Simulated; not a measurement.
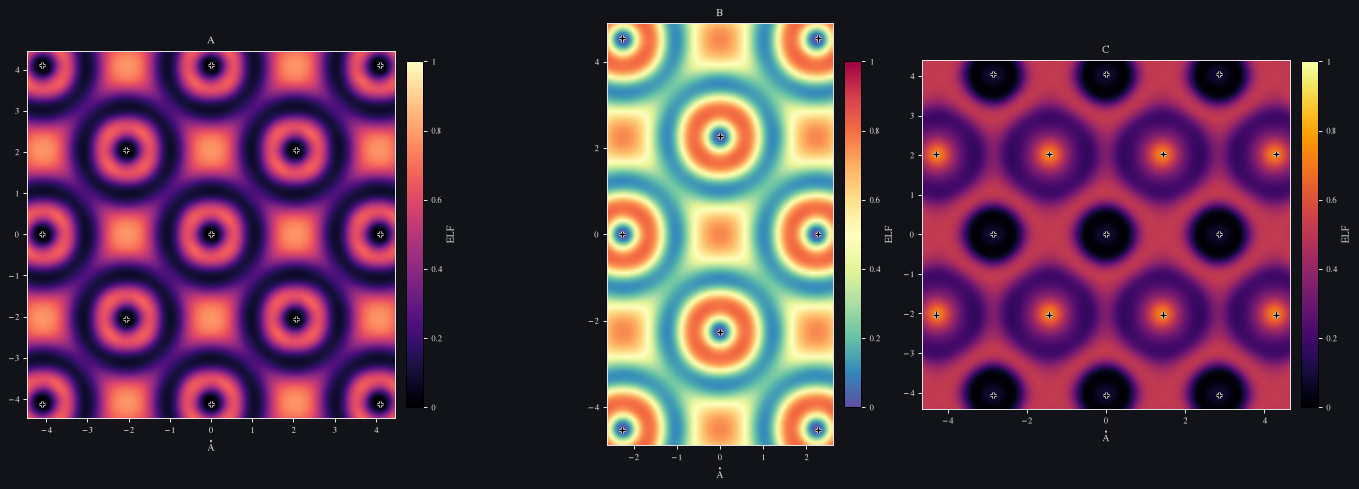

The ELF of 3 systems, each on a plane through atoms (crosses mark nuclei in the plane).

Method: DFT r2SCAN, scalar-relativistic, plane waves, PAW.

System 1: AlNi, the (101) plane of the standardised cell. Space group P4/mmm; a cell that goes back to a database of computed crystals (as listed there, or changed since), not necessarily the ambient phase; computed without spin polarisation.

System 2: Ti, the (001) plane of the conventional cell. Space group Fm-3m; computed without spin polarisation.

```
Ti
1.0
     4.11030    0.00000    0.00000
     0.00000    4.11030    0.00000
     0.00000    0.00000    4.11030
Ti
4
Direct
  0.00000 0.00000 0.00000
  0.50000 0.50000 0.00000
  0.50000 0.00000 0.50000
  0.00000 0.50000 0.50000
```

System 3: Zr, the (100) plane of the conventional cell. Space group Fm-3m.

```xyz
4
Lattice="4.5362 0.0000 0.0000 0.0000 4.5362 0.0000 0.0000 0.0000 4.5362" Properties=species:S:1:pos:R:3 pbc="T T T"
Zr    0.0000    0.0000    0.0000
Zr    2.2681    2.2681    0.0000
Zr    2.2681    0.0000    2.2681
Zr    0.0000    2.2681    2.2681
```

Q: Match each panel to its system.

A: Panel A is system 2, Ti: the plane holds Ti. Ti–Ti (2.91 Å): the ELF is about 0.25 at the midpoint: no localised pair shows between them. Panel B is system 3, Zr: the plane holds Zr. Zr–Zr (3.21 Å): the ELF is about 0.20 at the midpoint: no localised pair shows between them. Panel C is system 1, AlNi: the plane holds Al and Ni. Al–Ni (2.48 Å): the ELF is about 0.40 at the midpoint.

Run times: 3 timed runs behind this (r2SCAN cell relaxation) needed 14 s to 2 min of wall time each, on one thread of various Arm Neoverse and Intel Xeon processors. Launch command: `dft run input.yaml --threads 1 --pin off --max-ram 2560MiB --backend cpu --events-out ev --progress --plain --runs-dir out`. The hosts were shared, so the times are rough. The program was a development build.
